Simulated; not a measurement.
Single-point calculation of Ti16PH3 (part 1 of 2)

System: Ti16PH3 (slab, 20 atoms in the cell).
Method: DFT PBE+D3(BJ), scalar-relativistic, plane waves, PAW, no spin polarisation.

The structure derives from an entry of the Crystallography Open Database. It belongs to a series of runs on one base structure; here: the whole at its places in the relaxed adsorbed structure. Figures and captions count atoms from 1; the log counts them from 0 in places.

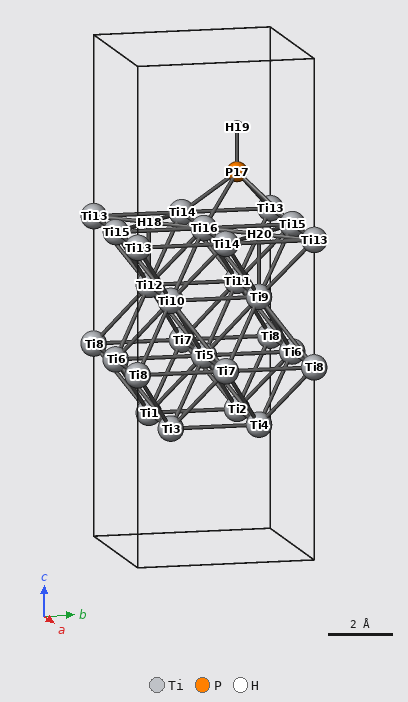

**Figure 1.** The structure (ball-and-stick view of the cell of the calculation, with the vacuum cut short, seen slightly off an axis; atoms are numbered from 1 in the order of the input). An atom can appear more than once, as a periodic image.

### Results in brief

- outcome: converged
- electrons treated: 200
- free energy: −40802.4996 eV
- work function, top face: 4.29 eV
- work function, bottom face: 4.08 eV
- Fermi energy: 2.210 eV
- gap on the k-point mesh: none (metallic)
- work function (upper face): 4.29 eV
- largest force (length of the vector): 0.555 eV/Å
- hardware: 4 threads of Arm Neoverse V1, 24 GiB of memory available, shared host
- wall time: 37 s (CPU time 2.4 min)
- peak memory: 2.2 GiB

### Input
```yaml
crystal:
  lattice:
    - [5.7102790045, 0.0, 0.0]
    - [0.0, 5.7102790045, 0.0]
    - [0.0, 0.0, 24.8378655098]
  atoms:
    - { symbol: Ti, position: [0.25, 0.25, 0.3220888686] }
    - { symbol: Ti, position: [0.25, 0.75, 0.3220888686] }
    - { symbol: Ti, position: [0.75, 0.25, 0.3220888686] }
    - { symbol: Ti, position: [0.75, 0.75, 0.3220888686] }
    - { symbol: Ti, position: [0.5, 0.5, 0.4033715578] }
    - { symbol: Ti, position: [0.5, 0.0, 0.4033715578] }
    - { symbol: Ti, position: [0.0, 0.5, 0.4033715578] }
    - { symbol: Ti, position: [0.0, 0.0, 0.4033715578] }
    - { symbol: Ti, position: [0.749872196, 0.7499208893, 0.4863404092] }
    - { symbol: Ti, position: [0.7499988297, 0.2500295027, 0.4862432071] }
    - { symbol: Ti, position: [0.2499634726, 0.7501015461, 0.4865059269] }
    - { symbol: Ti, position: [0.2499903685, 0.2500415975, 0.4863069756] }
    - { symbol: Ti, position: [-0.0013303382, 0.0012988215, 0.5670504001] }
    - { symbol: Ti, position: [-0.0010382909, 0.498953683, 0.5670241479] }
    - { symbol: Ti, position: [0.5011895558, 0.0011806333, 0.5670101533] }
    - { symbol: Ti, position: [0.5010780521, 0.4989142697, 0.5670389199] }
    - { symbol: P, position: [0.2501088977, -0.2497706248, 0.626751663] }
    - { symbol: H, position: [0.2500804543, -0.750135032, 0.5669142425] }
    - { symbol: H, position: [0.2499061939, -0.2497148531, 0.6844704921] }
    - { symbol: H, position: [0.7499906499, -0.2501990146, 0.5669572181] }
basis:
  ecutwfc: 420
kpoints:
  mp_grid: { grid: [4, 4, 1] }
hamiltonian:
  xc: pbe
  dispersion: d3bj
scf:
  occupations: { method: gaussian, width: 0.1 }
output:
  forces: true
  eigenvalues: true
  write_density: true
  volumetric_format: npy
efield:
  axis: 3
  dipole_correction: true
  ramp_width: 0.04
```

Launch command:
```bash
dft run input.yaml --threads 4 --pin off --max-ram 10240MiB --backend cpu --events-out ev --progress --plain --runs-dir out
```

### Output
```
Engine: dft, aarch64-unknown-linux-gnu
Pseudopotentials: kind: paw
Pseudopotential: Ti, paw, valence charge 12, recommended cutoff 420 eV (normal), Ti.paw
Pseudopotential: P, paw, valence charge 5, recommended cutoff 420 eV (normal), P.paw
Pseudopotential: H, paw, valence charge 1, recommended cutoff 420 eV (normal), H.paw
Functional definition: PBE
  parameter kappa = 0.804
  parameter beta = 0.06672455060314922
  exchange = pbe_x(kappa = kappa, mu = beta*pi^2/3)
  correlation = pbe_c(beta = beta)
Crystal: 20 atoms, lattice volume = 809.895 Å³
Basis set: ecut = 420 eV, 15927 PW (Γ), exchange–correlation on 80×80×360 points (8 copies of the dense FFT grid, shifted against one another)
Bands: 120, of which v1, the nominal top of the filled ones, is band 100 counted from 1 (99 counted from 0)
Symmetry: 1 space group operations
Space group: P1 (ITA 1), of the structure as read, at distance tolerance 9.3e-5 Å
k-points: 10 of 16 (time reversal used)
Non-local potential: Ti, projectors of the file, l = 0: 3, l = 1: 2, l = 2: 3, l = 3: 1
Non-local potential: P, projectors of the file, l = 0: 2, l = 1: 2, l = 2: 2
Non-local potential: H, projectors of the file, l = 0: 2, l = 1: 1
PAW form: soft (Blöchl's): semilocal exchange-correlation on the pseudo side does not see the compensation charge
PAW one-centre angular grid: Ti, 590 points (default); XC on 64 Gauss nodes
PAW one-centre angular grid: P, 110 points (default); XC on 64 Gauss nodes
PAW one-centre angular grid: H, 110 points (default); XC on 64 Gauss nodes
Initial density: superposition of atomic densities (neutral atoms: chi_scale 0, normalization atom), corrected by the library's trained network
Initial wavefunctions: pseudopotential atomic-orbital guess
Functional: x = pbe(κ = 0.804, μ = 0.2195149727645171), c = pbe(β = 0.06672455060314922)
SCF iter   1: F=—  HF=-40802.923371 eV  |F-HF|=—  |Δ(HF+E_count)|=         —  Δρ=1.62e-2  dr2=4.08e1  ethr=1.77e-3  p=-0.123 e·Å  D=-2.75e-2 V/Å  ΔV_dip=0.68 eV  dr2_dipole=1.88e1  V_vac-E_F(+/−)=4.36/3.68 eV  ⟨swp⟩=8.9  Hψ=5665  notcnv=0
efield: sawtooth ramp at fractional position 0.9833 (placed from the atoms, in the widest stretch of the axis that holds none; the zero of the levels goes with the place), width 0.0400; the density the first Hamiltonian is built on has a dipole p = -0.123 e·Å; the dipole correction subtracts the counter field D = -2.75e-2 V/Å, which shifts the + side's vacuum level by +0.68 eV against the − side's; the planar-averaged density in the ramp window peaks in size at 8.1e-5 e/Å³
preconditioner: auto → LDOS  [metal: Δε(μ)=0.049 eV  Ē_g=2.859 eV  σ=0.100 eV  W_gap=0.27  n_scr=120 (ndim 8)  ℏωp=11.1 eV  f_vac=0.569  D(μ)=20.06/eV (n_scr^D=120)  β→1.0]
SCF iter   2: F=—  HF=-40802.867833 eV  |F-HF|=—  |Δ(HF+E_count)|=   5.55e-2  Δρ=1.38e-2  dr2=2.45e1  ethr=1.77e-3  p=0.073 e·Å  D=1.64e-2 V/Å  ΔV_dip=-0.41 eV  dr2_dipole=1.19e1  V_vac-E_F(+/−)=3.83/4.24 eV  ⟨swp⟩=3.3  Hψ=1803  notcnv=0  defer=63
SCF iter   3: F=—  HF=-40802.497133 eV  |F-HF|=—  |Δ(HF+E_count)|=   3.71e-1  Δρ=2.51e-3  dr2=8.01e-1  ethr=1.77e-3  p=-0.026 e·Å  D=-5.88e-3 V/Å  ΔV_dip=0.15 eV  dr2_dipole=3.82e-1  V_vac-E_F(+/−)=4.22/4.08 eV  ⟨swp⟩=2.0  Hψ=1373  notcnv=0  defer=63
SCF iter   4: F=—  HF=-40802.500850 eV  |F-HF|=—  |Δ(HF+E_count)|=   3.72e-3  Δρ=1.24e-3  dr2=2.31e-1  ethr=4.01e-4  p=-0.050 e·Å  D=-1.11e-2 V/Å  ΔV_dip=0.28 eV  dr2_dipole=1.17e-1  V_vac-E_F(+/−)=4.34/4.06 eV  ⟨swp⟩=1.0  Hψ=1380  notcnv=0  defer=46
SCF iter   5: F=—  HF=-40802.500451 eV  |F-HF|=—  |Δ(HF+E_count)|=   3.99e-4  Δρ=5.32e-4  dr2=1.82e-2  ethr=1.15e-4  p=-0.042 e·Å  D=-9.37e-3 V/Å  ΔV_dip=0.23 eV  dr2_dipole=7.78e-3  V_vac-E_F(+/−)=4.30/4.07 eV  ⟨swp⟩=1.0  Hψ=1144  notcnv=0  defer=46
SCF iter   6: F=—  HF=-40802.500196 eV  |F-HF|=—  |Δ(HF+E_count)|=   2.55e-4  Δρ=2.66e-4  dr2=1.11e-2  ethr=9.08e-6  p=-0.037 e·Å  D=-8.24e-3 V/Å  ΔV_dip=0.20 eV  dr2_dipole=5.07e-3  V_vac-E_F(+/−)=4.28/4.08 eV  ⟨swp⟩=2.0  Hψ=1294  notcnv=0  defer=46
SCF iter   7: F=—  HF=-40802.500197 eV  |F-HF|=—  |Δ(HF+E_count)|=   1.31e-6  Δρ=1.46e-4  dr2=2.50e-3  ethr=5.53e-6  p=-0.037 e·Å  D=-8.30e-3 V/Å  ΔV_dip=0.21 eV  dr2_dipole=1.18e-3  V_vac-E_F(+/−)=4.29/4.08 eV  ⟨swp⟩=1.0  Hψ=1144  notcnv=0  defer=46
SCF iter   8: F=—  HF=-40802.500195 eV  |F-HF|=—  |Δ(HF+E_count)|=   2.61e-6  Δρ=4.52e-5  dr2=5.33e-5  ethr=1.25e-6  p=-0.038 e·Å  D=-8.46e-3 V/Å  ΔV_dip=0.21 eV  dr2_dipole=1.33e-5  V_vac-E_F(+/−)=4.29/4.08 eV  ⟨swp⟩=1.7  Hψ=1304  notcnv=0  defer=46
SCF iter   9: F=—  HF=-40802.499590 eV  |F-HF|=—  |Δ(HF+E_count)|=   6.05e-4  Δρ=2.51e-5  dr2=2.40e-5  ethr=2.67e-8  p=-0.038 e·Å  D=-8.54e-3 V/Å  ΔV_dip=0.21 eV  dr2_dipole=5.53e-6  V_vac-E_F(+/−)=4.29/4.08 eV  ⟨swp⟩=2.5  Hψ=1532  notcnv=0  defer=46
SCF iter  10: F=—  HF=-40802.499592 eV  |F-HF|=—  |Δ(HF+E_count)|=   2.39e-6  Δρ=1.13e-5  dr2=2.75e-6  ethr=1.20e-8  p=-0.038 e·Å  D=-8.55e-3 V/Å  ΔV_dip=0.21 eV  dr2_dipole=6.97e-8  V_vac-E_F(+/−)=4.29/4.08 eV  ⟨swp⟩=2.0  Hψ=1223  notcnv=0  defer=46
SCF iter  11: F=—  HF=-40802.499593 eV  |F-HF|=—  |Δ(HF+E_count)|=   7.86e-7  Δρ=7.55e-6  dr2=1.33e-6  ethr=1.37e-9  p=-0.038 e·Å  D=-8.56e-3 V/Å  ΔV_dip=0.21 eV  dr2_dipole=2.26e-11  V_vac-E_F(+/−)=4.29/4.08 eV  ⟨swp⟩=2.1  Hψ=1332  notcnv=0  defer=46
SCF iter  12: F=—  HF=-40802.499593 eV  |F-HF|=—  |Δ(HF+E_count)|=   2.08e-7  Δρ=3.61e-6  dr2=3.64e-7  ethr=6.65e-10  p=-0.038 e·Å  D=-8.58e-3 V/Å  ΔV_dip=0.21 eV  dr2_dipole=2.54e-8  V_vac-E_F(+/−)=4.29/4.08 eV  ⟨swp⟩=2.0  Hψ=1326  notcnv=0  defer=46
SCF iter  13: F=—  HF=-40802.499593 eV  |F-HF|=—  |Δ(HF+E_count)|=   2.96e-8  Δρ=1.84e-6  dr2=1.16e-7  ethr=5.00e-11  p=-0.038 e·Å  D=-8.58e-3 V/Å  ΔV_dip=0.21 eV  dr2_dipole=3.05e-8  V_vac-E_F(+/−)=4.29/4.08 eV  ⟨swp⟩=19.3  Hψ=5161  notcnv=0
SCF iter  14: F=-40802.499593 eV  HF=-40802.499593 eV  |F-HF|=6.07e-9  |Δ(HF+E_count)|=   1.83e-8  Δρ=9.06e-7  dr2=1.65e-8  ethr=5.00e-11  p=-0.038 e·Å  D=-8.58e-3 V/Å  ΔV_dip=0.21 eV  dr2_dipole=9.43e-10  V_vac-E_F(+/−)=4.29/4.08 eV  ⟨swp⟩=4.1  Hψ=3348  notcnv=0
SCF 1 converged in 14 iterations: F = -40802.499593 eV  dr2 = 1.65e-8
  greatest PAW one-centre occupation: 0.999 electrons in one spin orbital (limit 2), on the Ti atom at site 9 (counted from 0), in its partial waves of l = 0
```

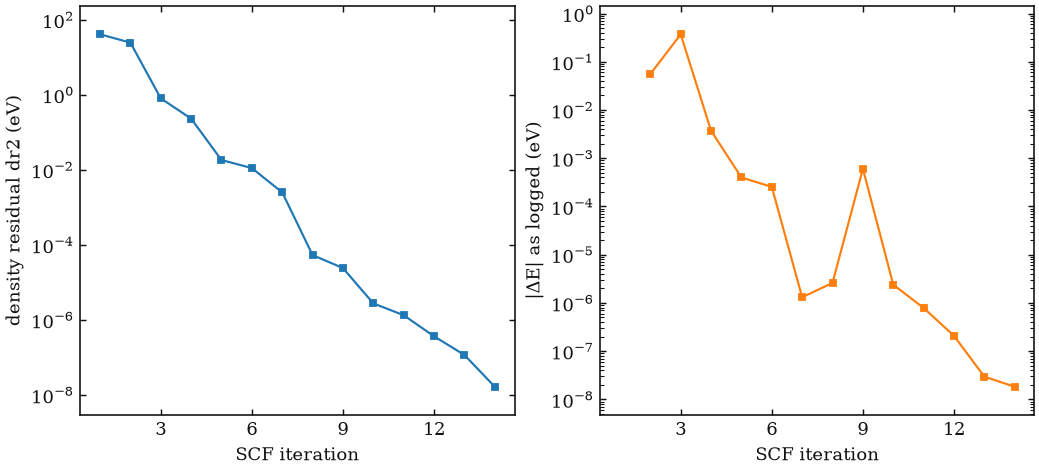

**Figure 2.** Convergence of the self-consistent field: density residual dr2 and size of the energy change against the SCF iteration. The residual falls at every step.

```
SCF converged after 14 iterations
Free energy (F): -40802.499593 eV
Harris-Foulkes:  -40802.499593 eV  (|F-HF|=6.07e-9)
Internal energy: -40802.321809 eV  (E = F + TS)
E sigma→0 (E₀):  -40802.410701 eV
Entropy (-TS):   -0.177784 eV (-8.889 meV/atom)
Fermi energy:    2.210457 eV
Dipole field:    D = -0.008563 V/Å  (p = -0.038324 e·Å, saw-weighted, corrected)
Work function:   Φ+ = 4.2895 eV   Φ− = 4.0768 eV
Levels:          The Fermi level and band energies are counted from a zero that moves with the ramp; work functions are not
--- Per-component energies (eV) ---
  E_band       = -4674.938690
  E_kinetic    = 4477.993080
  E_local      = -215290.422742  (includes V_loc(G=0)·N_el)
  E_nonlocal   = 174.867538
  E_hartree    = 105379.919055
  E_xc         = -1646.278315
  E_vxc        = -2044.303256  (∫ρ·V_xc dr)
  E_paw        = -17336.824997  (= ΣΔE_a)
  E_vpaw       = -2750.716570  (= ΣTr[D̂ρ^β])
  E_aug_tail   = -0.001787  (compensation charges beyond the density's cutoff)
  E_efield     = 0.000164  (sawtooth field / dipole correction)
  E_vefield    = -2.194377  (∫n·V_field dr)
  E_ewald      = 83446.352113
  E_disp       = -7.925918  (pairwise vdW)
  E_smearing   = -0.177784  (= −TS)
  E_closure    = -0.000000  (closes the sum)
  Σ components = -40802.499593   (vs F -40802.499593, Δ=0.00e0)
--- Forces (eV/Å), atoms counted from 1 ---
  atom   1  Ti    -0.00019849    -0.00005147     0.43738802
  atom   2  Ti    -0.00013642    -0.00008642     0.55458138
  atom   3  Ti     0.00002569    -0.00006087     0.50135463
  atom   4  Ti     0.00001677     0.00017924     0.43638379
  atom   5  Ti    -0.05047744     0.05071162    -0.47981646
  atom   6  Ti    -0.05002983    -0.05023911    -0.47961284
  atom   7  Ti     0.04972960     0.05059956    -0.47992885
  atom   8  Ti     0.04926701    -0.05009789    -0.47934138
  atom   9  Ti     0.00455842     0.00370259    -0.00869185
  atom  10  Ti     0.00017672    -0.00238455    -0.01628316
  atom  11  Ti    -0.00168615    -0.00160636    -0.01643013
  atom  12  Ti     0.00044155     0.00055686    -0.00438310
  atom  13  Ti     0.00854692    -0.00514850     0.00346227
  atom  14  Ti    -0.00320357    -0.00061768     0.00864493
  atom  15  Ti    -0.00411620     0.00135634     0.00704998
  atom  16  Ti     0.00519042    -0.00540077     0.00586862
  atom  17  P     -0.00655640    -0.00185343    -0.00746463
  atom  18  H     -0.00242697     0.00516993     0.00131246
  atom  19  H      0.00113513    -0.00068087     0.01563723
  atom  20  H     -0.00025765     0.00595263     0.00023748
  max |Σ_I F_I| component: 3.16e-5 eV/Å
--- Band table (eV; the first three rows and the last of 10) ---
```
